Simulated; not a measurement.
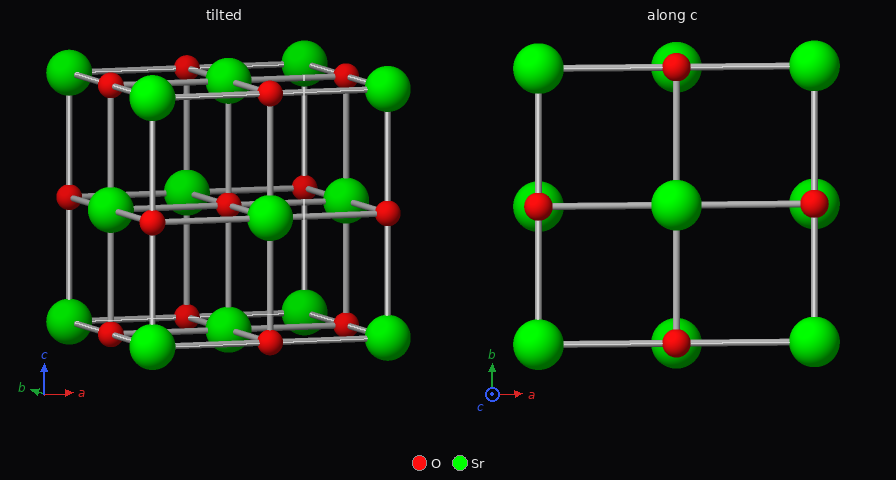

Structure drawing (ball-and-stick), viewed slightly off an axis and along the c axis. The edges of the drawn cell (a repeat of the simulation cell) are marked.

SrO, a = 5.14 Å, b = 5.14 Å, c = 5.14 Å, α = 90.00°, β = 90.00°, γ = 89.43°.

Computational set-up: unnamed code, DFT r2SCAN, scalar-relativistic, plane waves, PAW, plane-wave cutoff 500 eV, k-points about 0.27 Å⁻¹ apart, Gaussian smearing of 0.05 eV, no spin polarisation.

Is it conducting or gapped at this level?

Answer. An insulator at this level, with a gap of 3.78 eV on the k-mesh (the true edges may lie between mesh points, so the gap can be somewhat smaller).

Would the cell expand or shrink if it could?

Answer. The computed pressure is 1.1 GPa (compressed: it would expand).

Starting structure: a structure as deposited in the Crystallography Open Database. The cell was then strained or its atoms displaced on purpose. It was run through an electronic-structure code as a DFT input.

Run time: the r2SCAN single point behind this (2 atoms in its input) took 6.3 s on one thread of Arm Neoverse V2, with a peak memory of 0.4 GiB. The host was shared, so the time is rough. The program was a development build.
